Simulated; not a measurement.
System: Zn₂SeS, space group R3m (No. 160).

Starting cell:
```xyz
12
Lattice="-1.9420 -3.3636 0.0000 1.9420 -3.3636 0.0000 0.0000 0.0000 19.0518" Properties=species:S:1:pos:R:3 pbc="T T T"
Zn    0.0000    0.0000   14.8025
Zn    0.0000   -2.2424    2.1013
Zn    0.0000   -4.4849    8.4519
Zn    0.0000   -6.7273    5.1311
Zn    0.0000   -2.2424   11.4817
Zn    0.0000   -4.4849   17.8323
Se    0.0000   -6.7273    7.5712
Se    0.0000   -2.2424   13.9218
Se    0.0000   -4.4849    1.2206
S     0.0000   -6.7273   17.1183
S     0.0000   -2.2424    4.4171
S     0.0000   -4.4849   10.7677
```

Calculation: rigid slide of a crystal across a plane by tilting cell vector c, one fault a cell, unrelaxed, by plane-wave density functional theory with PAW datasets, free energies less that of the undisturbed cell; scalar-relativistic. Level: PBEsol, no spin polarisation.

wave cutoff 420 eV; k mesh 8×8×2; occupations Gaussian; smearing width 0.05 eV; k shift (0, 0, 0) (mesh steps); start relaxed; height of the cut 0 (fraction of cell vector c); slip vector (1, 1) (multiples of cell vectors a and b).

Predict the fault energy and shear traction against slip. The slip takes the values 0.0000, 0.0833, 0.1667, 0.2500, 0.3333, 0.4167, 0.5000, 0.5833, 0.6667, 0.7500, 0.8333.

The highest fault energy among the points, a lower bound to the barrier to rigid slip along this vector, is 1210 mJ/m² at slip 0.333; a local minimum of 756 mJ/m² at slip 0.583 lies on this line, which needn't make it a metastable fault. The shear traction goes from 0.00 GPa at slip 0.0000 to −5.95 GPa at 0.8333, not monotonically, with a high of 8.67 GPa at 0.1667. The spacing at cut is 2.44 Å.

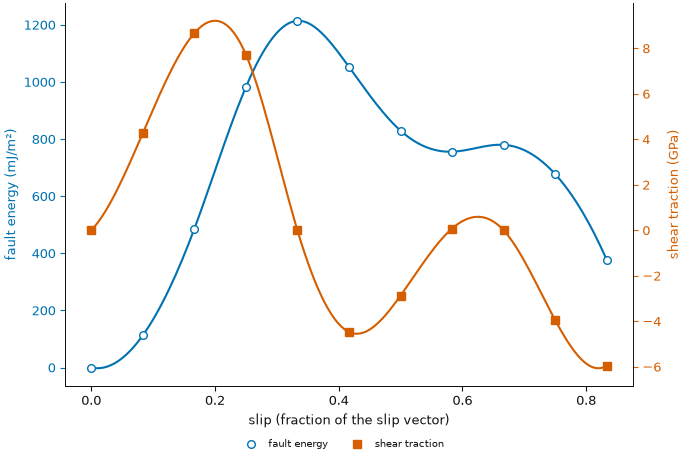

Cost: 11 of the runs behind this (PBEsol single point; inputs of 12 atoms) needed 16 to 49 s of wall time each (median 36 s), on 2 threads of AMD EPYC 7B13 (Zen 3). Launch command: `dft run input.yaml --threads 2 --pin off --max-ram 5120MiB --backend cpu --events-out ev --progress --plain --runs-dir out`. The hosts were shared, and the program was a development build.
